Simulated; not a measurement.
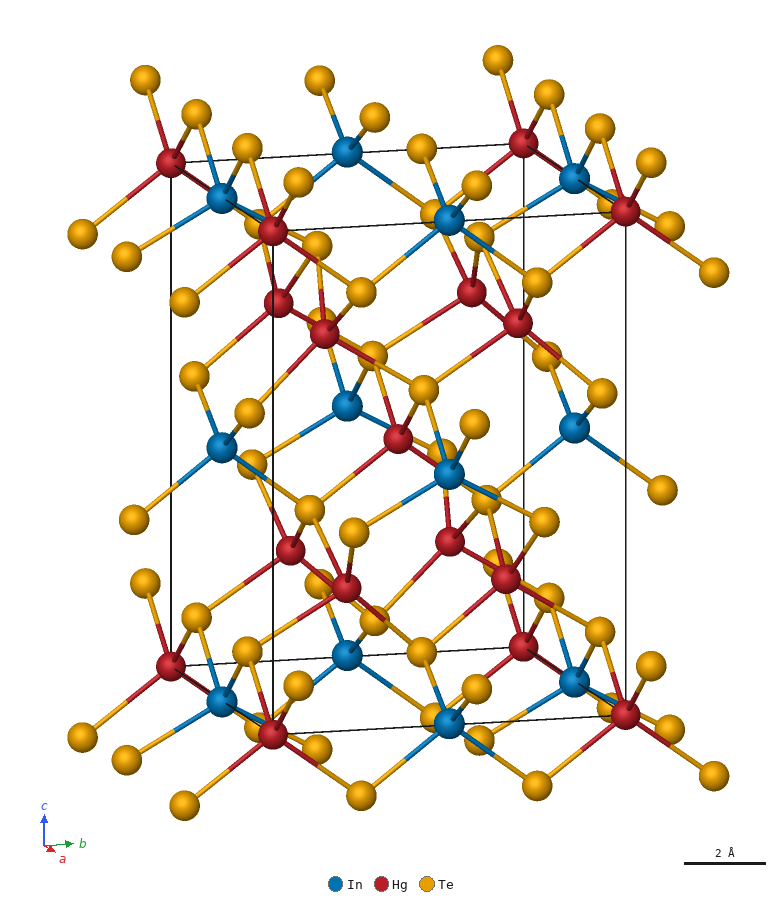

The structure above is drawn in ball-and-stick style and viewed slightly off an axis. The conventional unit cell is drawn as a box. A few atoms beyond the faces are included.

The composition is In$_{2}$Hg$_{5}$Te$_{8}$.

What are the neighbours of In?

Answer. Four Te in a distorted tetrahedral arrangement at about 2.8 Å.

How many neighbours does Hg have, and of what kind?

Answer. Each Hg has four Te in a distorted tetrahedral arrangement at about 2.8 to 2.9 Å.

What is the topology of the bonding, in broad terms?

Answer. The bonds build a three-dimensional framework.

Source of the structure: a structure listed in the Materials Project. This is the structure after a relaxation with the program, DFT, r2SCAN, plane waves, PAW.

Timing: the r2SCAN relaxation behind this (15 atoms in its input) took 59 s (wall time) on one NVIDIA H100 GPU, with 2 threads of AMD EPYC 7R13 (Zen 3). The host was shared, and the program was a development build.
